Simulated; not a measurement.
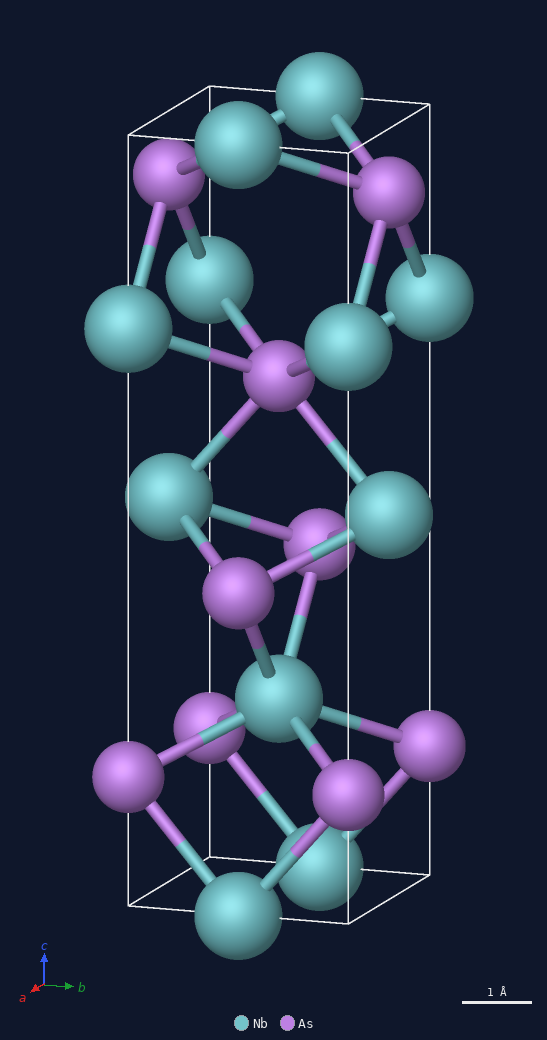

View slightly off an axis, drawn as a ball-and-stick model. Lines trace the edges of the conventional unit cell. Cell: a = 3.44 Å, b = 3.44 Å, c = 11.59 Å, α = 90.00°, β = 90.00°, γ = 90.00°.

The model was built from a structure as deposited in the Crystallography Open Database. Earlier steps of the study may have refined or changed the cell and positions. An electronic-structure calculation with the program was run on it.

Q: Caption:

A: The material is NbAs. Space group: I4_1md (No. 109). Lattice: body-centred tetragonal. Cell content: 4 Nb, 4 As, that is 4 formula units. The neighbours of Nb are six As in a trigonal prismatic arrangement at about 2.6 Å. Each As atom has six Nb in a trigonal prismatic arrangement at about 2.6 Å around it. Some metal-metal contacts may not be counted. The bonds build a three-dimensional framework.

Run with DFT PBEsol, scalar-relativistic, plane waves, PAW and these settings: a basis cut at 420 eV, k-points about 0.14 Å⁻¹ apart, Gaussian smearing of 0.1 eV, no spin polarisation.

Q: Is the electronic structure metallic or gapped?

A: No gap: in this calculation bands cross the Fermi level.

Q: What net charge does each kind of atom have (Bader)?

A: Nb +0.98 e; As -0.98 e.

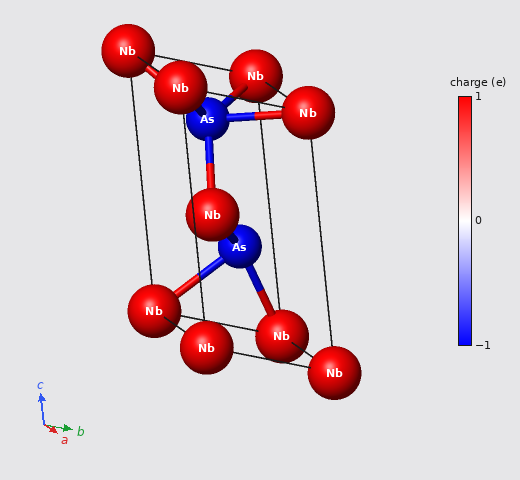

The atoms coloured by those charges. The run's cell of 4 atoms is drawn in a reduced setting, so axes and origin can differ from the first picture.

Q: Is this the optimised geometry for these settings?

A: Yes. All forces vanish to within 0.01 eV/Å. The pressure is 0.0 GPa, close to zero.

A run of the PBEsol single point behind this (4 atoms in its input) took 8.1 min on one thread of Arm Neoverse V1, with a peak memory of 2.1 GiB. Command: `dft run input.yaml --threads 1 --pin off --max-ram 2560MiB --backend cpu --events-out ev --progress --plain --runs-dir out`. The host was shared with other jobs. The program was a development build.
